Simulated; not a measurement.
## Ga₂₄As₂₃Cl: single-point calculation (part 3 of 3)

Ga₂₄As₂₃Cl (defect cell, 48 atoms in the cell); DFT PBE, scalar-relativistic, plane waves, PAW, spin-polarised; cutoff 420 eV, 2×2×2 k-mesh, Gaussian smearing of 0.05 eV, collinear spins. The structure derives from a Materials Project entry.

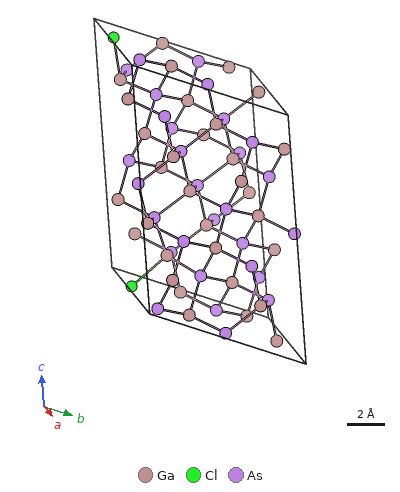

The input geometry (ball-and-stick view of the cell of the calculation, seen slightly off an axis).

## Output, continued
```
--- Forces (eV/Å), atoms counted from 1 ---
  atom   1  Ga    -0.00701809     0.00398332     0.02365599
  atom   2  Ga     0.00061706    -0.00007755    -0.00862819
  atom   3  Ga     0.01230508    -0.01183028    -0.00826285
  atom   4  Ga    -0.00301724    -0.00617835    -0.00232678
  atom   5  Ga    -0.00435624     0.00325659     0.00002729
  atom   6  Ga    -0.01565514    -0.00233161    -0.02054461
  atom   7  Ga     0.00335653    -0.00257914    -0.00739576
  atom   8  Ga     0.00361387    -0.00107827    -0.01143537
  atom   9  Ga    -0.00602615    -0.00007325    -0.00090441
  atom  10  Ga    -0.00270897     0.01587578    -0.02218118
  atom  11  Ga     0.00157147     0.00628618    -0.00531832
  atom  12  Ga     0.01795533    -0.00437465    -0.00797707
  atom  13  Ga     0.00283319    -0.00279799     0.01174863
  atom  14  Ga     0.00508560     0.00019931     0.01421392
  atom  15  Ga    -0.00547907     0.00430327     0.01009778
  atom  16  Ga    -0.00567834    -0.00711393     0.01111642
  atom  17  Ga     0.00072133    -0.00751371     0.01088934
  atom  18  Ga    -0.01048073    -0.00769039    -0.00260077
  atom  19  Ga     0.01081443    -0.00167928     0.00371016
  atom  20  Ga     0.00069980    -0.00792867     0.00569470
  atom  21  Ga     0.00578965     0.00395377     0.01210435
  atom  22  Ga     0.00140320     0.00937905    -0.00165482
  atom  23  Ga     0.00002420     0.00888611     0.01194932
  atom  24  Ga    -0.00228816    -0.00004828     0.01110489
  atom  25  Cl    -0.00297191    -0.00225698     0.00541066
  atom  26  As     0.00172304     0.00033176    -0.00950426
  atom  27  As     0.00260757     0.00583215     0.00205512
  atom  28  As     0.00202690     0.00436328    -0.00730789
  atom  29  As     0.01039799     0.01158584    -0.00563935
  atom  30  As     0.00447080     0.00864354     0.00281934
  atom  31  As    -0.00329477    -0.00215972    -0.00237689
  atom  32  As     0.00041863     0.00498911    -0.00198810
  atom  33  As    -0.00425132    -0.00970044    -0.00709314
  atom  34  As    -0.00372977    -0.00679264     0.00249630
  atom  35  As    -0.00638427    -0.00153369    -0.00873602
  atom  36  As    -0.00392049    -0.00427864     0.00134107
  atom  37  As     0.00682315    -0.00235288    -0.01232095
  atom  38  As    -0.00688793     0.00323354    -0.00652990
  atom  39  As     0.00261963     0.00373247     0.00086854
  atom  40  As     0.00318358    -0.00305238    -0.00772289
  atom  41  As    -0.01165084     0.00162396    -0.00303578
  atom  42  As     0.00333518     0.00250831     0.00924337
  atom  43  As    -0.00135184    -0.00701628     0.00913751
  atom  44  As     0.00729554     0.00238205     0.00819404
  atom  45  As    -0.00797099     0.00843617    -0.00312121
  atom  46  As     0.00095072    -0.00557257     0.01035004
  atom  47  As     0.00406016    -0.00226317    -0.00538014
  atom  48  As    -0.00155663    -0.00352532     0.00182042
  max |Σ_I F_I| component: 6.25e-5 eV/Å
--- Band table (eV; the first three rows and the last of 16) ---
  k-point 0 ↑: bands = ["-27.2007", "-27.1992", "-27.1966", "-27.1964", "-27.1925", "-27.1909", "-27.1887", "-27.1886", "-27.1885", "-27.1877", ... 189 levels left out ..., "-6.6768", "-6.6758", "-6.6742", "-6.6721", "-6.6716", "-6.6650", "-6.6632", "-6.6628", "-6.6624", "-6.6612", "-6.6599", "-6.6549", "-6.6539", "-6.6536", "-6.6530", "-6.6484", "-6.6479", "-6.6463", "-6.6449", "-6.6421", "-6.6409", "-6.6400", "-6.6396", "-6.6386", "-6.6374", "-6.6358", "-6.6343", "-6.6328", "-6.6324",
      "-6.6311", "-6.6309", "-6.6307", "-6.6277", "-6.6275", "-6.6260", "-6.6252", "-6.6235", "-4.6381", "-3.9086", "-3.8140", "-3.3560", "-3.3303", "-3.2972", "-3.2883", "-3.2870", "-3.2790", "-3.2658", "-3.0534", "-2.9932", "-2.8749", "-2.6471", "-2.6252", "-2.6133", "-2.4866", "-2.4664", "-2.4309", "-2.4291", "-2.3951", "-2.3926", "-2.2345", "1.1627", "1.1998", "1.2165", "1.3384", "1.3481", "1.3759", "1.5110", "1.5394", "1.7115",
      "1.7622", "1.7672", "1.8002", "2.1438", "2.5068", "2.5467", "2.6189", "2.6437", "2.7112", "2.7395", "2.7470", "2.7562", "3.2429", "3.3254", "3.5373", "3.7815", "3.9419", "4.0200", "4.1052", "4.3128", "4.3942", "4.6028", "4.9666", "5.0284", "5.0342", "5.2554", "5.2780", "5.3057", "5.3196", "5.4546", "5.4904", "5.6448", "5.6826", "5.6924", "5.7020", "5.7280", "5.7526", "5.7561", "5.7939", "5.8073",
      "5.8488", "5.8584", "5.8778", "5.8979", "5.9059", "5.9261", "5.9280", "5.9552", "5.9693", "6.0006", "6.0040", "6.0167", "6.0276", "6.5967", "6.6996", "6.7145", "6.8071", "6.8175", "6.8456", "6.8787", "7.7493", "7.9318", "7.9451", "8.3422", "8.7248", "9.0547", "9.2495", "9.3871", "9.4178", "9.4313", "10.0613", "10.2076", "10.2407", "10.2860", "10.4700", "10.5596", "10.7641", "10.8369", "10.8577", "10.8929",
      "10.9345", "10.9624", "10.9700", "10.9738", "10.9891", "11.0115", "11.0419", "11.0578", "11.1501", "11.5147", "11.5706", "11.6174", "11.7172", "11.7189", "11.8362", "11.9100", "11.9169", "12.0037", "12.0217", "12.0848", "12.0875", "12.1140", "12.1455", "12.1526", "12.2005", "12.4263", "12.6082", "12.6084", "12.6744", "12.8428", "12.9290", "13.0958", "13.2139", "13.2234", "13.2434", "13.2599", "13.2995", "13.3066", "13.3507", "13.3591",
      "13.4033", "13.5344", "13.6247", "13.6393", "13.6523", "13.9673", "14.1792", "14.2379", "14.2456", "14.3795", "14.4002"]
  k-point 1 ↑: bands = ["-27.2007", "-27.1992", "-27.1966", "-27.1964", "-27.1925", "-27.1910", "-27.1887", "-27.1886", "-27.1885", "-27.1877", ... 189 levels left out ..., "-6.6760", "-6.6752", "-6.6746", "-6.6723", "-6.6712", "-6.6647", "-6.6637", "-6.6629", "-6.6625", "-6.6607", "-6.6603", "-6.6552", "-6.6543", "-6.6535", "-6.6524", "-6.6487", "-6.6476", "-6.6459", "-6.6452", "-6.6418", "-6.6405", "-6.6400", "-6.6397", "-6.6385", "-6.6378", "-6.6362", "-6.6336", "-6.6334", "-6.6329",
      "-6.6324", "-6.6302", "-6.6291", "-6.6277", "-6.6273", "-6.6261", "-6.6255", "-6.6241", "-4.4812", "-4.3822", "-3.4975", "-3.4775", "-3.4454", "-3.3444", "-3.0995", "-3.0343", "-2.9481", "-2.9216", "-2.9046", "-2.8855", "-2.8765", "-2.8636", "-2.8527", "-2.8475", "-2.8224", "-2.8131", "-2.7823", "-2.3322", "-2.2030", "-2.1879", "-2.1672", "1.2630", "1.2649", "1.3602", "1.3995", "1.4158", "1.4849", "1.6619", "1.7266", "1.7756",
      "1.8520", "1.8726", "1.8990", "1.9062", "1.9147", "2.0990", "2.2033", "2.5530", "2.5583", "2.8358", "2.9133", "2.9277", "3.0040", "3.5095", "3.5583", "3.5732", "4.0508", "4.0829", "4.1937", "4.3767", "4.5046", "4.6309", "4.8455", "4.9010", "5.4031", "5.4272", "5.4983", "5.5150", "5.5387", "5.5538", "5.5763", "5.5806", "5.5878", "5.6059", "5.6281", "5.6758", "5.6840", "5.7129", "5.7173", "5.8123",
      "5.8265", "5.8918", "5.8982", "5.9410", "5.9704", "5.9802", "5.9830", "6.0011", "6.0083", "6.0341", "6.0385", "6.0537", "6.0753", "6.3517", "6.4113", "6.4904", "6.5340", "6.5568", "6.5833", "7.3388", "7.4794", "7.6441", "7.7520", "9.1832", "9.4882", "9.5847", "9.8114", "9.8610", "9.8621", "9.9405", "9.9438", "9.9619", "9.9770", "10.0069", "10.0689", "10.0913", "10.1270", "10.1797", "10.2039", "10.6412",
      "10.7162", "10.7945", "10.8207", "10.9181", "11.0191", "11.0394", "11.3010", "11.3601", "11.4095", "11.4706", "11.5085", "11.5618", "11.5756", "11.5774", "11.6127", "11.6374", "11.6429", "11.7540", "11.8618", "12.0040", "12.0203", "12.0851", "12.1599", "12.2210", "12.2491", "12.3240", "12.3296", "12.4193", "12.4532", "12.8148", "12.9254", "13.0829", "13.2341", "13.3478", "13.4455", "13.5317", "13.6384", "13.7360", "13.9807", "14.0370",
      "14.0556", "14.0680", "14.0838", "14.0982", "14.1729", "14.2342", "14.2350", "14.2597", "14.2670", "14.3139", "14.3274"]
  k-point 2 ↑: bands = ["-27.2007", "-27.1992", "-27.1966", "-27.1964", "-27.1925", "-27.1910", "-27.1887", "-27.1886", "-27.1885", "-27.1877", ... 189 levels left out ..., "-6.6781", "-6.6767", "-6.6747", "-6.6737", "-6.6714", "-6.6641", "-6.6636", "-6.6626", "-6.6621", "-6.6614", "-6.6611", "-6.6545", "-6.6538", "-6.6536", "-6.6527", "-6.6490", "-6.6485", "-6.6460", "-6.6451", "-6.6414", "-6.6410", "-6.6399", "-6.6396", "-6.6382", "-6.6380", "-6.6354", "-6.6352", "-6.6336", "-6.6326",
      "-6.6309", "-6.6301", "-6.6294", "-6.6278", "-6.6275", "-6.6263", "-6.6258", "-6.6235", "-4.3155", "-4.2257", "-3.9268", "-3.8335", "-3.2953", "-3.2512", "-3.2429", "-3.2183", "-3.1659", "-3.0623", "-2.9702", "-2.9236", "-2.8693", "-2.8048", "-2.7336", "-2.6095", "-2.4607", "-2.4359", "-2.4187", "-2.3432", "-2.3177", "-2.3029", "-2.2788", "1.1766", "1.2035", "1.3381", "1.3724", "1.3806", "1.4546", "1.4643", "1.4672", "1.7276",
      "1.8277", "1.9059", "1.9847", "2.0969", "2.1119", "2.1791", "2.1938", "2.4321", "2.4598", "2.5240", "2.5551", "3.3491", "3.5594", "3.6202", "3.8963", "4.0651", "4.2794", "4.2928", "4.3728", "4.4432", "4.4700", "4.4805", "4.5663", "4.6711", "4.7554", "4.8713", "4.9203", "5.0529", "5.1550", "5.2027", "5.2647", "5.3604", "5.3711", "5.3959", "5.4163", "5.4685", "5.5111", "5.5536", "5.5755", "5.7453",
      "5.9369", "6.0053", "6.0800", "6.1160", "6.1454", "6.2675", "6.3101", "6.3183", "6.3544", "6.3999", "6.4784", "6.5155", "6.5309", "6.5431", "6.5689", "6.7392", "6.8418", "6.9005", "7.1037", "7.1432", "7.1640", "7.3092", "7.4778", "8.9946", "9.4382", "9.4964", "9.5510", "9.6364", "9.6472", "9.7801", "10.0736", "10.1080", "10.2480", "10.3146", "10.3458", "10.3622", "10.3997", "10.4134", "10.4395", "10.5025",
      "10.5118", "10.5469", "10.5726", "10.8841", "10.9468", "11.1169", "11.2681", "11.3255", "11.4841", "11.5144", "11.6410", "11.6615", "11.6997", "11.7478", "11.7634", "11.8736", "11.8884", "11.9733", "12.0067", "12.1057", "12.2401", "12.3301", "12.3506", "12.4217", "12.4346", "12.4782", "12.5237", "12.5400", "12.5960", "12.7061", "12.7735", "12.8811", "12.8980", "12.9702", "12.9939", "13.0142", "13.0539", "13.0635", "13.1001", "13.1230",
      "13.1755", "13.2099", "13.2266", "13.3024", "13.3142", "13.8571", "13.9104", "13.9369", "13.9661", "14.0008", "14.0740"]
  k-point 7 ↓: bands = ["-27.2004", "-27.1988", "-27.1963", "-27.1961", "-27.1922", "-27.1907", "-27.1885", "-27.1883", "-27.1883", "-27.1872", ... 189 levels left out ..., "-6.6774", "-6.6773", "-6.6733", "-6.6716", "-6.6690", "-6.6640", "-6.6635", "-6.6632", "-6.6611", "-6.6603", "-6.6597", "-6.6542", "-6.6531", "-6.6527", "-6.6525", "-6.6480", "-6.6469", "-6.6468", "-6.6445", "-6.6410", "-6.6405", "-6.6384", "-6.6369", "-6.6348", "-6.6346", "-6.6335", "-6.6331", "-6.6318", "-6.6306",
      "-6.6305", "-6.6296", "-6.6291", "-6.6274", "-6.6255", "-6.6252", "-6.6243", "-6.6214", "-4.0192", "-3.9814", "-3.9362", "-3.8871", "-3.8724", "-3.6741", "-3.3166", "-3.2973", "-3.2792", "-3.1279", "-3.0145", "-2.8904", "-2.6198", "-2.5448", "-2.4503", "-2.4204", "-2.4048", "-2.3780", "-2.3703", "-2.3660", "-2.3650", "-2.2237", "-2.2203", "1.1223", "1.1511", "1.2210", "1.2934", "1.3397", "1.3504", "1.3820", "1.3887", "1.4969",
      "1.5367", "1.5481", "1.5514", "2.1405", "2.1555", "2.6078", "2.6089", "2.6779", "2.7362", "3.2385", "3.3482", "3.4646", "3.7117", "3.8415", "3.9600", "3.9765", "4.0624", "4.0835", "4.0857", "4.1299", "4.1428", "4.1845", "4.1869", "4.2490", "4.2502", "4.7730", "4.8551", "4.9166", "5.2307", "5.3033", "5.3649", "5.3677", "5.5457", "5.5948", "5.6727", "5.6839", "5.7190", "5.7515", "5.8009", "5.8547",
      "5.8566", "5.9118", "5.9365", "5.9439", "5.9992", "6.1694", "6.3068", "6.3123", "6.3137", "6.4763", "6.5419", "6.6621", "6.7510", "6.8128", "6.8655", "6.8774", "6.8881", "6.8961", "6.8985", "7.2267", "7.2468", "7.3809", "7.3819", "8.9586", "9.2594", "9.3953", "9.4569", "9.4745", "9.5147", "9.7144", "10.0950", "10.1035", "10.1187", "10.2734", "10.3349", "10.3861", "10.5610", "10.6234", "10.7582", "10.8550",
      "10.8757", "10.9383", "10.9527", "10.9602", "11.0035", "11.0293", "11.0451", "11.0880", "11.1265", "11.4669", "11.6470", "11.6552", "11.7380", "11.7608", "11.8947", "11.9157", "11.9999", "12.0359", "12.0585", "12.0772", "12.1184", "12.2036", "12.2063", "12.2992", "12.3515", "12.4297", "12.4363", "12.6328", "12.6390", "12.7331", "12.7599", "12.8136", "12.8924", "12.9059", "13.1421", "13.2101", "13.2430", "13.2721", "13.2768", "13.2832",
      "13.3779", "13.4644", "13.5129", "13.5388", "13.6522", "13.6752", "13.7141", "13.8025", "13.8748", "14.0015", "14.0171"]
--- Löwdin populations: 48 sites ---
  site symbol       q [e]    m [muB]
     0     Ga     12.9430     0.0875
     1     Ga     12.9496     0.0041
     2     Ga     12.9418     0.0024
     3     Ga     12.9426     0.0033
     4     Ga     12.9494     0.0042
     5     Ga     12.9443     0.0013
     6     Ga     12.9446     0.0020
     7     Ga     12.9446     0.0020
     8     Ga     12.9494     0.0042
     9     Ga     12.9443     0.0013
    10     Ga     12.9426     0.0033
    11     Ga     12.9418     0.0024
    12     Ga     12.9566     0.0073
    13     Ga     12.8917     0.0092
    14     Ga     12.9575     0.0094
    15     Ga     12.8819     0.0094
    16     Ga     12.9484     0.0014
    17     Ga     12.9500     0.0022
    18     Ga     12.9505     0.0007
    19     Ga     12.9505     0.0007
    20     Ga     12.9484     0.0014
    21     Ga     12.9500     0.0022
    22     Ga     12.8820     0.0094
    23     Ga     12.9576     0.0094
    24     Cl      7.0682     0.0106
    25     As     15.0224     0.0034
    26     As     15.0067     0.0017
    27     As     15.0050     0.0024
    28     As     15.0185     0.0038
    29     As     15.0110     0.0001
    30     As     15.0153     0.0007
    31     As     15.0152     0.0007
    32     As     15.0185     0.0038
    33     As     15.0109     0.0001
    34     As     15.0048     0.0024
    35     As     15.0067     0.0017
    36     As     15.0086     0.0107
    37     As     15.0129     0.0023
    38     As     15.0075     0.0093
    39     As     15.0115     0.0009
    40     As     15.0163     0.0011
    41     As     15.0180     0.0018
    42     As     15.0144     0.0008
    43     As     15.0144     0.0008
    44     As     15.0163     0.0011
    45     As     15.0180     0.0018
    46     As     15.0115     0.0009
    47     As     15.0076     0.0094
  spilling = 0.001622 (of n_electrons = 664.000000)
--- Bader charges: 48 sites ---
  site symbol  charge [e]  shift [e]    m [muB]
     0     Ga      0.6273     0.0006     0.0661
     1     Ga      0.6757     0.0004     0.0032
     2     Ga      0.6858     0.0007     0.0019
     3     Ga      0.6850     0.0007     0.0026
     4     Ga      0.6770     0.0006     0.0028
     5     Ga      0.6806     0.0006     0.0010
     6     Ga      0.6843     0.0006     0.0015
     7     Ga      0.6843     0.0006     0.0015
     8     Ga      0.6770     0.0006     0.0028
     9     Ga      0.6807     0.0006     0.0010
    10     Ga      0.6850     0.0007     0.0026
    11     Ga      0.6857     0.0007     0.0019
    12     Ga      0.6689     0.0005     0.0059
    13     Ga      0.7066     0.0009     0.0061
    14     Ga      0.6647     0.0005     0.0074
    15     Ga      0.7156     0.0008     0.0060
    16     Ga      0.6775     0.0006     0.0012
    17     Ga      0.6753     0.0006     0.0017
    18     Ga      0.6738     0.0006     0.0008
    19     Ga      0.6737     0.0006     0.0008
    20     Ga      0.6776     0.0006     0.0012
    21     Ga      0.6753     0.0006     0.0017
    22     Ga      0.7152     0.0008     0.0060
    23     Ga      0.6647     0.0005     0.0074
    24     Cl     -0.6455     0.0003     0.0200
    25     As     -0.6821     0.0004     0.0033
    26     As     -0.6782     0.0007     0.0036
    27     As     -0.6777     0.0007     0.0044
    28     As     -0.6796     0.0006     0.0053
    29     As     -0.6774     0.0006     0.0012
    30     As     -0.6832     0.0006     0.0015
    31     As     -0.6831     0.0006     0.0015
    32     As     -0.6796     0.0006     0.0054
    33     As     -0.6774     0.0006     0.0012
    34     As     -0.6776     0.0007     0.0044
    35     As     -0.6782     0.0007     0.0036
    36     As     -0.6804     0.0007     0.0186
    37     As     -0.6792     0.0007     0.0032
    38     As     -0.6814     0.0007     0.0161
    39     As     -0.6806     0.0007     0.0033
    40     As     -0.6852     0.0007     0.0026
    41     As     -0.6854     0.0006     0.0015
    42     As     -0.6862     0.0007     0.0018
    43     As     -0.6862     0.0006     0.0018
    44     As     -0.6852     0.0007     0.0026
    45     As     -0.6855     0.0006     0.0015
    46     As     -0.6806     0.0007     0.0033
    47     As     -0.6815     0.0007     0.0161
  estimated error of the sums over rays = 5.0e-4 e
```

## Results in brief

- outcome: converged
- electrons treated: 664
- free energy: −203577.3556 eV
- Fermi energy: 9.230 eV
- gap on the k-point mesh: none (metallic)
- net moment of the cell: 0.26 μB
- integrated absolute moment: 0.28 μB
- largest force (length of the vector): 0.027 eV/Å
- hardware: 8 threads of Arm Neoverse N1, 98 GiB of memory available, shared host
- wall time: 12 min (CPU time 1.6 h)
- peak memory: 12 GiB
